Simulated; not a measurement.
The calculation's input:

```
crystal:
  lattice:
    - [0.0, 2.80459801, 2.80459801]
    - [2.80459801, 0.0, 2.80459801]
    - [2.80459801, 2.80459801, 0.0]
  atoms:
    - { symbol: Br, position: [0.5, 0.5, 0.5] }
    - { symbol: Li, position: [0.0, 0.0, 0.0] }
hamiltonian:
  xc: r2scan
  pseudopotentials: { kind: paw }
kpoints:
  mp_grid: { grid: [8, 8, 8] }
scf:
  occupations: { method: fermi_dirac, width: 0.05 }
output:
  forces: true
  stress: true
  eigenvalues: true
  write_density: true
  write_potential: true
  elf: true
  volumetric_format: npy
```

Run with:

```sh
dft run input.yaml --threads 2 --pin off --max-ram 5632MiB --backend cpu --events-out ev --progress --plain --runs-dir out
```

Below, planes, directions and counts refer to the conventional cell (a = 5.61 Å, b = 5.61 Å, c = 5.61 Å, α = 90.00°, β = 90.00°, γ = 90.00°).

Space group Fm-3m.

The calculation used an electronic-structure code, Kohn-Sham DFT of a periodic cell, r2SCAN, built-in PAW.

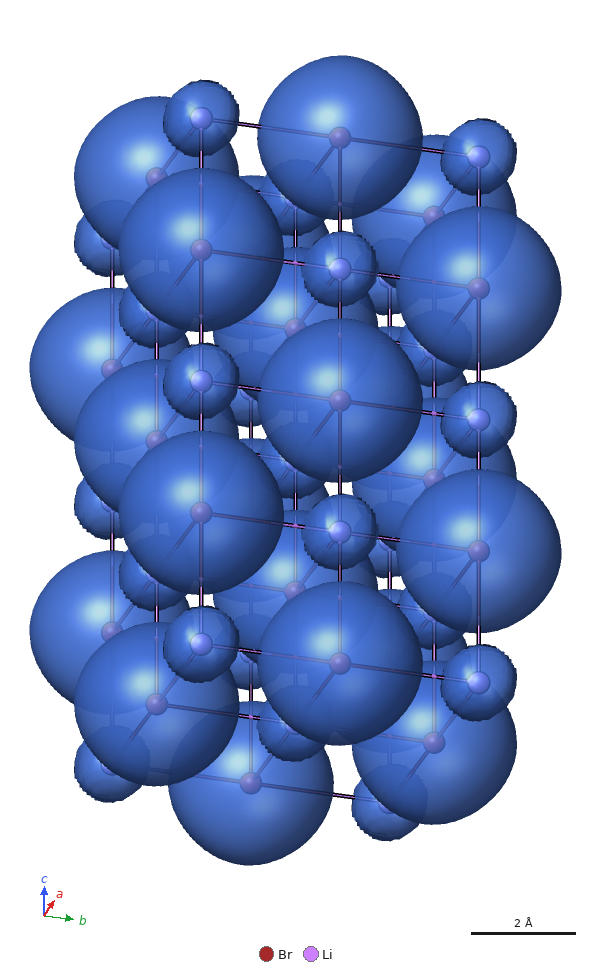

LiBr. Isosurface of the valence charge density (pseudo) at 0.1 e/Å³ (blue), seen at an oblique angle. Sticks mark near contacts.

In a PAW calculation such maps are meaningful between the atoms, not at the nuclei.

### Which contacts does the surface bridge?

At this value the density breaks into separate islands; it holds about 85 % of the electrons treated as valence (semicore included). It bridges none of the near contacts. It is pinched off along the shortest Li–Br (2.80 Å) contacts. On the grid the lowest density along these lines, outside the cores, is 0.06 e/Å³ (Li–Br, 2.80 Å).

### Metal or insulator at this level of theory?

It is gapped, with a Kohn–Sham gap of 5.6 eV at the computed k-points (the band edges may lie off the mesh, which would make the gap smaller).

Timing: the r2SCAN single point behind this (2 atoms in its input) took 1.7 s (wall time) on 2 threads of Arm Neoverse V2, with a peak memory of 0.4 GiB. The host was shared, so the time is rough. The program was a development build.
